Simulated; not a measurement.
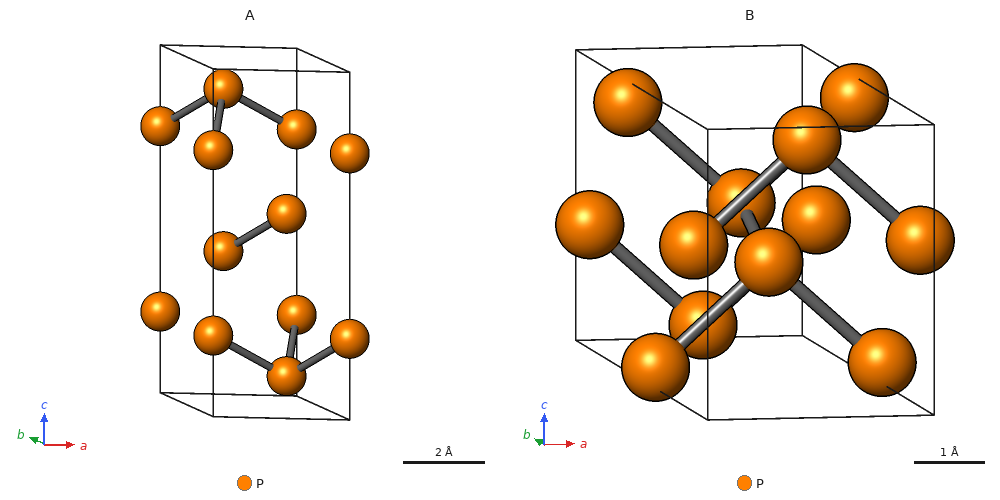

Two structures of P, each relaxed (cell and atoms) at zero pressure; conventional cells in solid outline, small ones repeated, each panel with its own scale. Alike in all runs: unnamed code; functional PBEsol; potentials all-electron LAPW, scalar-relativistic; occupations fermi-dirac, width 0.05 eV; no spin polarisation; no spin-orbit coupling.

Name the structure in each panel.

Answer. A: α-arsenic (A7) type, R-3m; B: 8 atoms a cell on a base-centred orthorhombic lattice, Cmce.

Which of these is lowest in energy, and how far above it do the others lie?

Answer. A, then B (+40 meV/atom), static energies at zero smearing.

Collect the results in a table.

Answer.
| panel | space group | E − E(lowest) (meV/atom) | volume (Å³/atom) |
| --- | --- | --- | --- |
| A | R-3m | 0 | 15.1 |
| B | Cmce | 40 | 17.9 |

At room conditions P is orthorhombic, which this level doesn't put lowest.

The starts are database entries or structure types tried for this composition, and the most stable form need not be among them. Approximate functionals can misorder forms that lie within a few tens of meV/atom, as they do the rutile and anatase forms of TiO₂.

Of two timed runs behind this (PBEsol cell relaxation; inputs of 2 to 4 atoms), the shorter took 38 s of wall time and the longer 2.3 min, on 1 to 2 threads of AMD EPYC 7R43 (Zen 3) or Intel Xeon at 2.5 GHz (Skylake/Cascade Lake). The hosts were shared with other jobs. The program was a development build.
